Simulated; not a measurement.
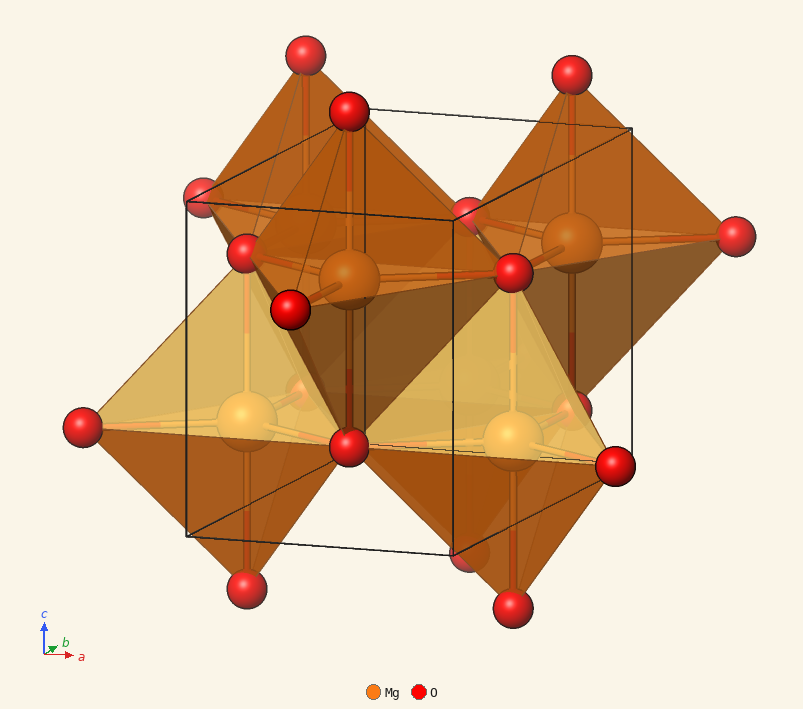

View slightly off an axis, drawn as a polyhedral model. One conventional unit cell is framed, with atoms on its boundary repeated. Some neighbours outside the box are added.

MgO, space group Cmcm (No. 63), a = 3.48 Å, b = 6.24 Å, c = 4.19 Å, α = 90.00°, β = 90.00°, γ = 90.00°.

Electronic-structure method: DFT, PBE, plane waves, PAW. Parameters: 420 eV cutoff, k-points about 0.25 Å⁻¹ apart, Fermi-Dirac smearing of 0.02 eV, no spin polarisation.

Question: Does it come out as a metal, or with a gap?

Answer: An insulator at this level, with a gap of 3.30 eV, direct.

Question: State the hydrostatic pressure.

Answer: The computed pressure is 0.1 GPa, close to zero. The stress isn't hydrostatic: its largest component is 2.1 GPa in size.

The structure comes from a structure listed in the Materials Project. The cell was then strained or its atoms displaced on purpose. A calculation with the program used it as input.

Cost: the PBE single point behind this (4 atoms in its input) took 2.5 s of wall time on 4 threads of Arm Neoverse V1, with a peak memory of 0.4 GiB. The host was shared, and the program was a development build.
